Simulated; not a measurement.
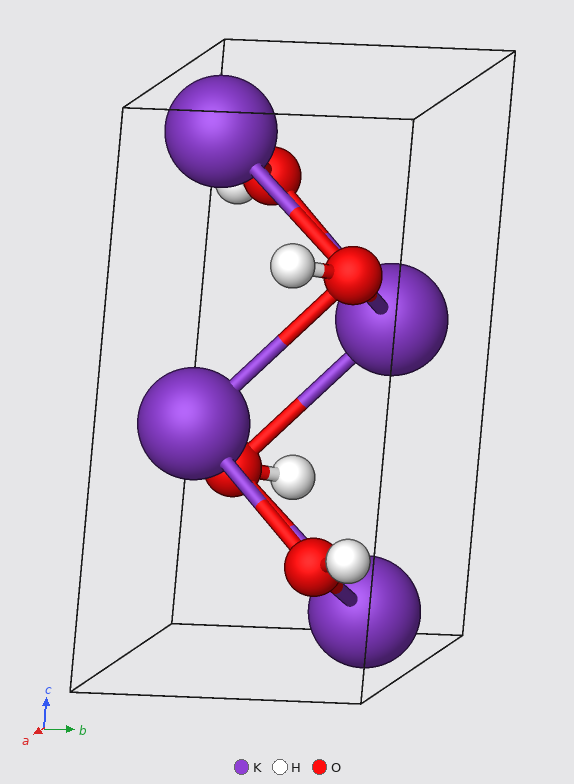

We look at a ball-and-stick model of the crystal slightly off an axis. The conventional unit cell is drawn as a box.

The box has a = 5.63 Å, b = 3.95 Å, c = 7.89 Å, α = 90.00°, β = 111.72°, γ = 90.00°.

Bonds are drawn for H–O up to 1.27 Å, K–O up to 3.36 Å (cut-off distances).

Q: What is the formula unit?

A: KHO. The cell holds 4 K, 4 H, 4 O, counting shared atoms by their share.

Q: Which space group does it belong to?

A: P2_1/c (No. 14), with K on 4e, H on 4e and O on 4e.

Q: Does the bonding give isolated units, chains, sheets or a framework?

A: With all bonds counted the structure is a three-dimensional framework. Leaving out the bonds to K, what remains is separate HO groups.

The cell started as a structure based on an entry of the Crystallography Open Database. Earlier steps of the study may have refined or changed the cell and positions. An electronic-structure calculation with the program was run on it.

The HSE06 single point behind this (12 atoms in its input) took 59 s of wall time on 2 threads of Intel Xeon Platinum 8488C (Sapphire Rapids), with a peak memory of 2.7 GiB. The host was shared with other jobs. The program was a development build.
